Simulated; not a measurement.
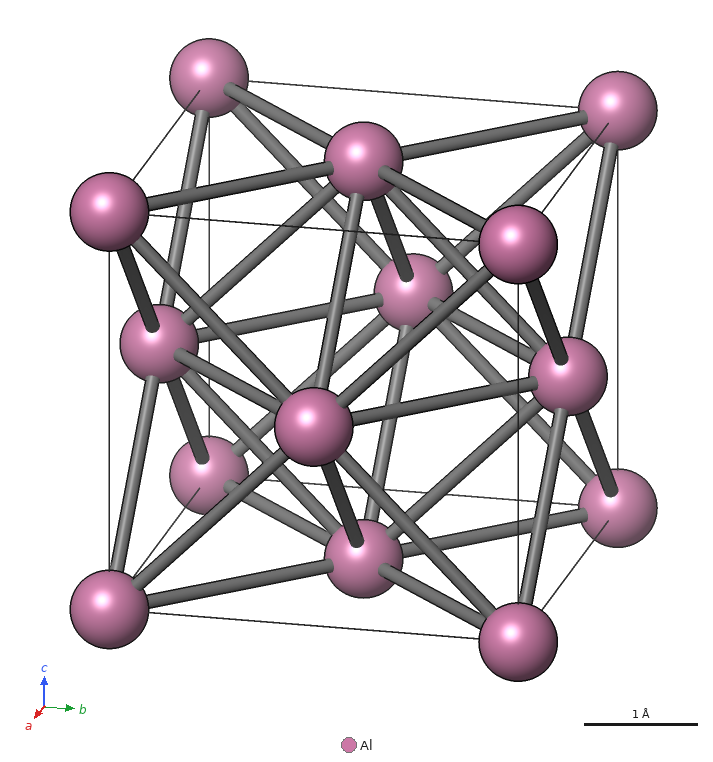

Crystal structure, ball-and-stick style, seen from a general direction. The conventional unit cell is outlined; an atom on or near a face, edge or corner is repeated at each equivalent position.

Al, space group Fm-3m (No. 225), a = 3.72 Å, b = 3.72 Å, c = 3.72 Å, α = 90.00°, β = 90.00°, γ = 90.00°.

Electronic-structure method: unnamed code, DFT PBE, scalar-relativistic, plane waves, PAW. Parameters: a 420 eV plane-wave basis, k-points about 0.15 Å⁻¹ apart, Gaussian smearing of 0.15 eV, no spin polarisation.

> Metal or not?

A metal: bands cross the Fermi level.

> Give the pressure and its sign.

The computed pressure is 32.8 GPa (compressed: it would expand).

The initial geometry was a structure as deposited in the Crystallography Open Database. The cell was then strained or its atoms displaced on purpose. The program was used for an electronic-structure calculation on it.

At this level of theory the run's own cell isn't at rest (compressed, at 33 GPa), so its distances can differ from those at equilibrium, the more so the softer the solid.

The PBE single point behind this took 1.6 s on one thread of Arm Neoverse V1, with a peak memory of 0.26 GiB. Command: `dft run input.yaml --threads 1 --pin off --max-ram 2560MiB --backend cpu --events-out ev --progress --plain --runs-dir out`. The host was shared, so the time is rough. The program was a development build.
